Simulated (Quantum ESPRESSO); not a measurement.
**A series of single points on Se**

System: Se (P3₁21, 3 atoms in the cell).
Method: Kohn-Sham DFT of a periodic cell, r2SCAN, SG15 PBE 1.2, no spin polarisation (Quantum ESPRESSO 7.5).

The 7 runs differ only in the geometry, by an even scaling of the cell at fixed fractional positions. The structure derives from an entry of the Crystallography Open Database.

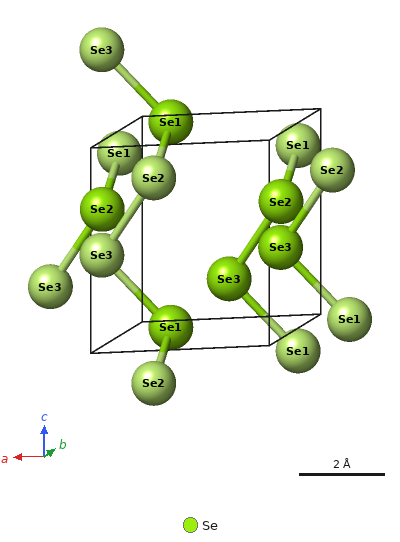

Figure 1. The structure of run 4 (ball-and-stick view of the cell of the calculation, seen at an oblique angle; neighbours outside the cell are drawn fainter; atoms are numbered from 1 in the order of the input).

### Input of run 4
```
&CONTROL
  calculation = 'scf'
  prefix = 'pwscf'
  outdir = './tmp'
  pseudo_dir = './pseudo'
  tstress = .true.
  disk_io = 'nowf'
/
&SYSTEM
  ibrav = 0
  nat = 3
  ntyp = 1
  ecutwfc = 70
  nbnd = 15
  input_dft = 'r2scan'
  occupations = 'smearing'
  smearing = 'fd'
  degauss = 0.00367493
  nosym = .true.
  nr1 = 48
  nr2 = 48
  nr3 = 60
/
&ELECTRONS
  conv_thr = 1d-08
  electron_maxstep = 120
  mixing_beta = 0.5
/
ATOMIC_SPECIES
Se    78.9710 Se_ONCV_PBE-1.2.upf
CELL_PARAMETERS angstrom
   4.3662000000    0.0000000000    0.0000000000
  -2.1831000000    3.7812401180    0.0000000000
   0.0000000000    0.0000000000    4.9536000000
ATOMIC_POSITIONS crystal
Se     0.7746000000    0.7746000000    0.0000000000
Se     0.0000000000    0.2254000000    0.6666666667
Se     0.2254000000    0.0000000000    0.3333333333
K_POINTS automatic
5 5 4 0 0 0
```

Command:
```bash
OMP_NUM_THREADS=1 mpirun -n 4 pw.x -nk 2 -in pw.in > pw.out
```

Lattice vectors (Å) and fractional positions of run 4:
```
   4.366200    0.000000    0.000000
  -2.183100    3.781240    0.000000
   0.000000    0.000000    4.953600
Se  0.774600  0.774600  0.000000
Se -0.000000  0.225400  0.666667
Se  0.225400  0.000000  0.333333
```

Run 3 differs from it as follows:
```diff
-   4.3662000000    0.0000000000    0.0000000000
-  -2.1831000000    3.7812401180    0.0000000000
-   0.0000000000    0.0000000000    4.9536000000
+   4.3368957613    0.0000000000    0.0000000000
+  -2.1684478807    3.7558619029    0.0000000000
+   0.0000000000    0.0000000000    4.9203533607
```

### Results, with one run withheld

```csv
run,volume per atom (Å³),"free energy per atom, from the lowest run given (meV)",pressure (GPa),gap on the mesh (eV)
1,25.625,46.23,6.34,1.38
2,26.170,27.46,4.71,1.40
3,26.716,?,?,?
4,27.261,5.18,1.93,1.44
5,27.806,0.67,0.74,1.45
6,28.351,0.00,−0.33,1.47
7,28.896,2.79,−1.30,1.46
```

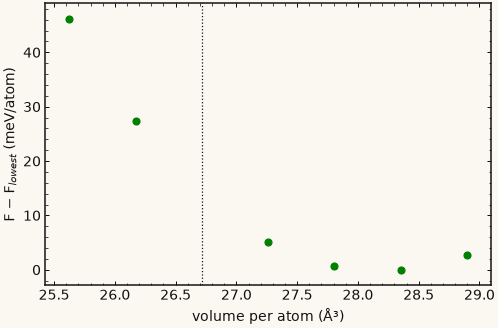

Figure 2. Free energy per atom of the runs given; the dotted line marks run 3.

What should run 3 give?

A cubic polynomial in V^(−2/3) (the Birch–Murnaghan form), fitted to the 6 runs given, misses them by under 0.01 meV per atom. With x = V^(−2/3) − 0.11027 Å⁻², it reads F = 4.6087 + 4214 x + 9.3145e+05 x² + 1.6542e+06 x³ (meV per atom). At run 3 it gives 13.94 meV per atom, and the run itself gives 13.95. The slope of the fit gives a pressure −dF/dV of 3.25 GPa there, and the run prints 3.25 GPa. The fit has its minimum at 28.177 Å³ per atom, where V d²F/dV² gives 54.2 GPa. Cell shape and fractional positions are held, so this is the stiffness under even scaling; the relaxed bulk modulus wasn't computed and can be far lower in a crystal of layers, chains or molecules like this one. The gap on the mesh lies between 1.38 eV (run 1) and 1.47 eV (run 6); run 3 has 1.42 eV. These are gaps of this functional on this mesh, which can miss the band edges; they aren't the measured gap.

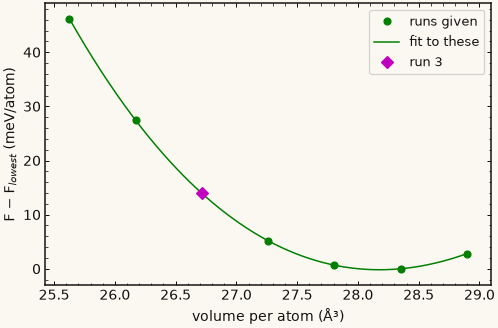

Figure 3. The fit and the withheld run.

### Some lines of the output (run 3)
```
[...]
     unit-cell volume          =     540.8558 (a.u.)^3
     number of k points=    51  Fermi-Dirac smearing, width (Ry)=  0.0037
     total energy              =     -56.68843664 Ry
     total energy              =     -56.73298453 Ry
     total energy              =     -56.73634815 Ry
     total energy              =     -56.73653793 Ry
     total energy              =     -56.73654420 Ry
     total energy              =     -56.73654526 Ry
     total energy              =     -56.73654545 Ry
     the Fermi energy is     5.5708 ev
!    total energy              =     -56.73654546 Ry
     The total energy is F=E-TS. E is the sum of the following terms:
     Computing stress (Cartesian axis) and pressure
          total   stress  (Ry/bohr**3)                   (kbar)     P=       32.48
```

Notes: Further notes kept with the run: potentials made for another functional. Points of doubt noted for this run: potentials made for another functional.

Run times: 7 timed runs behind this (r2SCAN single point; inputs of 3 atoms) took 63 to 64 s of wall time each (median 64 s), on 4 MPI ranks of Arm Neoverse V1. The hosts were shared with other jobs.
